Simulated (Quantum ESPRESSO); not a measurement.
## Projected density-of-states run, with input and output: SnTe (part 2 of 2)

SnTe (2 atoms in the cell); Kohn-Sham DFT of a periodic cell, rev-vdW-DF2, JTH 2.0 PBE, no spin polarisation (Quantum ESPRESSO 7.5); cutoff 489.81 eV, 7×7×7 k-mesh, fixed occupations. The structure derives from an entry of the Crystallography Open Database. The geometry was changed: volume scaled by 1.15.

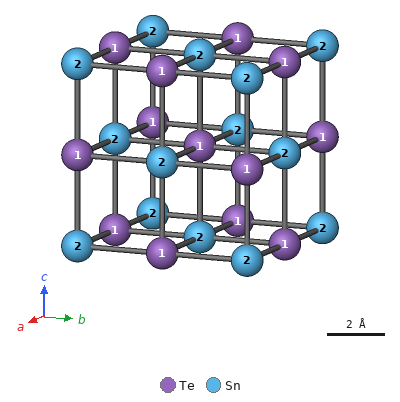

Figure 1. The input geometry (ball-and-stick view of the cell 4 times as large as that of the calculation, set on its symmetry axes, seen slightly off an axis; atoms are numbered from 1 in the order of the input). An atom can appear more than once, as a periodic image.

**File pp_density.out, continued**
```
     %%%%%%%%%%%%%%%%%%%%%%%%%%%%%%%%%%%%%%%%%%%%%%%%%%%%%%%%%%%%%%%%%%%%%%%%
     %                                                                      %
     % You are using vdW-DF, which was implemented by the Thonhauser group. %
     % Please cite the following two papers that made this development      %
     % possible and the two reviews that describe the various versions:     %
     %                                                                      %
     %   T. Thonhauser et al., PRL 115, 136402 (2015).                      %
     %   T. Thonhauser et al., PRB 76, 125112 (2007).                       %
     %   K. Berland et al., Rep. Prog. Phys. 78, 066501 (2015).             %
     %   D.C. Langreth et al., J. Phys.: Condens. Matter 21, 084203 (2009). %
     %                                                                      %
     % If you are calculating stress with vdW-DF, please also cite:         %
     %                                                                      %
     %   R. Sabatini et al., J. Phys.: Condens. Matter 24, 424209 (2012).   %
     %                                                                      %
     %%%%%%%%%%%%%%%%%%%%%%%%%%%%%%%%%%%%%%%%%%%%%%%%%%%%%%%%%%%%%%%%%%%%%%%%

     %%%%%%%%%%%%%%%%%%%%%%%%%%%%%%%%%%%%%%%%%%%%%%%%%%%%%%%%%%%%%%%%%%%%%%%%
     %                                                                      %
     %  vdW-DF NEWS:                                                        %
     %                                                                      %
     %  * vdW-DF3 is now available. DOI: 10.1021/acs.jctc.0c00471           %
     %    use with input_dft = 'vdW-DF3-opt1' or 'vdW-DF3-opt2'             %
     %                                                                      %
     %  * Unscreened and range-separated hybrid vdW-DF-cx functionals       %
     %    DOI: 10.1063/1.4986522 and 10.1088/1361-648X/ac2ad2               %
     %    use with input_dft = 'vdW-DF-cx0'    and 'vdW-DF-ahcx'            %
     %  * Unscreened and range-separated hybrid vdW-DF2-b86r functionals    %
     %    DOI: 10.1063/1.4986522 and DOI: 10.1103/PhysRevX.12.041003        %
     %    use with input_dft = 'vdW-DF2-br0' and 'vdW-DF2-ahbr'             %
     %                                                                      %
     %%%%%%%%%%%%%%%%%%%%%%%%%%%%%%%%%%%%%%%%%%%%%%%%%%%%%%%%%%%%%%%%%%%%%%%%

     Calling punch_plot, plot_num =   0
     Writing data to file  density.dat
     Reading data from file  density.dat

     Writing data to be plotted to file density.cube
     Plot Type: 3D                     Output format: Gaussian cube

=------------------------------------------------------------------------------=
   JOB DONE.
=------------------------------------------------------------------------------=
```

**File pp_potential.out**
```
This program is part of the open-source Quantum ESPRESSO suite
     for quantum simulation of materials; please cite
         "P. Giannozzi et al., J. Phys.:Condens. Matter 21 395502 (2009);
         "P. Giannozzi et al., J. Phys.:Condens. Matter 29 465901 (2017);
         "P. Giannozzi et al., J. Chem. Phys. 152 154105 (2020);
          URL
     in publications or presentations arising from this work. More details at

     ./tmp/pwscf.save/
     file Te.GGA_PBE-JTH.UPF: wavefunction(s)  0S 0P renormalized
     file Sn.GGA_PBE-JTH.UPF: wavefunction(s)  0S 5P 0P 4D 0D renormalized

     IMPORTANT: XC functional enforced from input :
     Exchange-correlation= VDW-DF2-B86R
                           (   1   4  26   0   2   0   0)
     Any further DFT definition will be discarded
     Please, verify this is what you really want

     G-vector sticks info
     --------------------
     sticks:   dense  smooth     PW     G-vecs:    dense   smooth      PW
     Sum        1159     769    241                26133    14163    2445

     Using Slab Decomposition

     Check: negative core charge=   -0.000004

     negative rho (up, down):  6.336E-03 0.000E+00

     %%%%%%%%%%%%%%%%%%%%%%%%%%%%%%%%%%%%%%%%%%%%%%%%%%%%%%%%%%%%%%%%%%%%%%%%
     %                                                                      %
     % You are using vdW-DF, which was implemented by the Thonhauser group. %
     % Please cite the following two papers that made this development      %
     % possible and the two reviews that describe the various versions:     %
     %                                                                      %
     %   T. Thonhauser et al., PRL 115, 136402 (2015).                      %
     %   T. Thonhauser et al., PRB 76, 125112 (2007).                       %
     %   K. Berland et al., Rep. Prog. Phys. 78, 066501 (2015).             %
     %   D.C. Langreth et al., J. Phys.: Condens. Matter 21, 084203 (2009). %
     %                                                                      %
     % If you are calculating stress with vdW-DF, please also cite:         %
     %                                                                      %
     %   R. Sabatini et al., J. Phys.: Condens. Matter 24, 424209 (2012).   %
     %                                                                      %
     %%%%%%%%%%%%%%%%%%%%%%%%%%%%%%%%%%%%%%%%%%%%%%%%%%%%%%%%%%%%%%%%%%%%%%%%

     %%%%%%%%%%%%%%%%%%%%%%%%%%%%%%%%%%%%%%%%%%%%%%%%%%%%%%%%%%%%%%%%%%%%%%%%
     %                                                                      %
     %  vdW-DF NEWS:                                                        %
     %                                                                      %
     %  * vdW-DF3 is now available. DOI: 10.1021/acs.jctc.0c00471           %
     %    use with input_dft = 'vdW-DF3-opt1' or 'vdW-DF3-opt2'             %
     %                                                                      %
     %  * Unscreened and range-separated hybrid vdW-DF-cx functionals       %
     %    DOI: 10.1063/1.4986522 and 10.1088/1361-648X/ac2ad2               %
     %    use with input_dft = 'vdW-DF-cx0'    and 'vdW-DF-ahcx'            %
     %  * Unscreened and range-separated hybrid vdW-DF2-b86r functionals    %
     %    DOI: 10.1063/1.4986522 and DOI: 10.1103/PhysRevX.12.041003        %
     %    use with input_dft = 'vdW-DF2-br0' and 'vdW-DF2-ahbr'             %
     %                                                                      %
     %%%%%%%%%%%%%%%%%%%%%%%%%%%%%%%%%%%%%%%%%%%%%%%%%%%%%%%%%%%%%%%%%%%%%%%%

     Calling punch_plot, plot_num =  11
     Writing data to file  potential.dat
     Reading data from file  potential.dat

     Writing data to be plotted to file potential.cube
     Plot Type: 3D                     Output format: Gaussian cube

=------------------------------------------------------------------------------=
   JOB DONE.
=------------------------------------------------------------------------------=
```

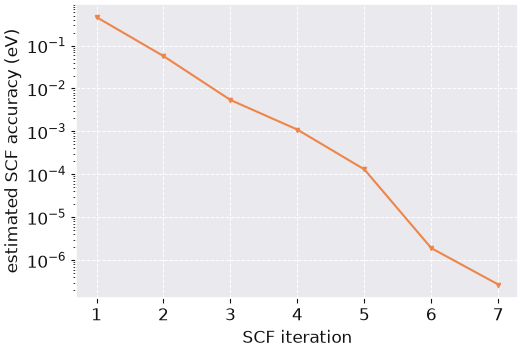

Figure 2. Convergence of the self-consistent field: estimated SCF accuracy against the iteration. The field takes 7 iterations in all.

The run was set up as follows.

**Input file**
```
&CONTROL
  calculation = 'scf'
  prefix = 'pwscf'
  outdir = './tmp'
  pseudo_dir = './pseudo'
  tprnfor = .true.
  tstress = .true.
  disk_io = 'low'
/
&SYSTEM
  space_group = 225
  A = 6.60222526
  nat = 2
  ntyp = 2
  ecutwfc = 36
  ecutrho = 216
  nbnd = 16
  input_dft = 'vdw-df2-b86r'
  occupations = 'fixed'
  nosym = .true.
/
&ELECTRONS
  conv_thr = 1d-07
  electron_maxstep = 120
  mixing_beta = 0.5
/
ATOMIC_SPECIES
Te   127.6000 Te.GGA_PBE-JTH.UPF
Sn   118.7100 Sn.GGA_PBE-JTH.UPF
ATOMIC_POSITIONS crystal_sg
Te     0.5000000000    0.0000000000    0.0000000000
Sn     0.0000000000    0.0000000000    0.0000000000
K_POINTS automatic
7 7 7 0 0 0
```

**File pp_density.in**
```
&INPUTPP
  prefix = 'pwscf'
  outdir = './tmp'
  filplot = 'density.dat'
  plot_num = 0
/
&PLOT
  nfile = 1
  filepp(1) = 'density.dat'
  iflag = 3
  output_format = 6
  fileout = 'density.cube'
/
```

**File pp_potential.in**
```
&INPUTPP
  prefix = 'pwscf'
  outdir = './tmp'
  filplot = 'potential.dat'
  plot_num = 11
/
&PLOT
  nfile = 1
  filepp(1) = 'potential.dat'
  iflag = 3
  output_format = 6
  fileout = 'potential.cube'
/
```

**File nscf.in**
```
&CONTROL
  calculation = 'nscf'
  prefix = 'pwscf'
  outdir = './tmp'
  pseudo_dir = './pseudo'
  disk_io = 'low'
/
&SYSTEM
  space_group = 225
  A = 6.60222526
  nat = 2
  ntyp = 2
  ecutwfc = 36
  ecutrho = 216
  nbnd = 16
  input_dft = 'vdw-df2-b86r'
  occupations = 'tetrahedra_opt'
  nosym = .true.
/
&ELECTRONS
  conv_thr = 1d-08
  electron_maxstep = 120
  mixing_beta = 0.5
/
ATOMIC_SPECIES
Te   127.6000 Te.GGA_PBE-JTH.UPF
Sn   118.7100 Sn.GGA_PBE-JTH.UPF
ATOMIC_POSITIONS crystal_sg
Te     0.5000000000    0.0000000000    0.0000000000
Sn     0.0000000000    0.0000000000    0.0000000000
K_POINTS automatic
11 11 11 0 0 0
```

**File projwfc.in**
```
&PROJWFC
  prefix = 'pwscf'
  outdir = './tmp'
  filpdos = 'p'
  Emin = -9
  Emax = 16
  DeltaE = 0.05
/
```

Command:
```bash
OMP_NUM_THREADS=1 pw.x -in pw.in > pw.out
OMP_NUM_THREADS=1 pp.x -in pp_density.in > pp_density.out
OMP_NUM_THREADS=1 pp.x -in pp_potential.in > pp_potential.out
OMP_NUM_THREADS=1 pw.x -in nscf.in > nscf.out
OMP_NUM_THREADS=1 projwfc.x -in projwfc.in > projwfc.out
```

**Key numbers**

```csv
quantity,value
outcome,converged
space group (tolerance 0.01 Å),Fm-3m (225)
electrons treated,20
free energy,−10889.4093 eV
gap on the k-point mesh,0.72 eV
pressure,−3.95 GPa
largest force (length of the vector),0.003 eV/Å
hardware,"1 thread of AMD EPYC (Zen 3), 24 GiB of memory available, shared host"
wall time,11 min
peak memory,0.34 GiB
```

Settings noted for this run: conv_thr set to 1e-07; nosym set to true. Further notes kept with the run: potentials made for another functional. Notes on the run: SCF correction compared to forces is large; eigenvalues not converged; negative rho. Points of doubt noted for this run: potentials made for another functional.
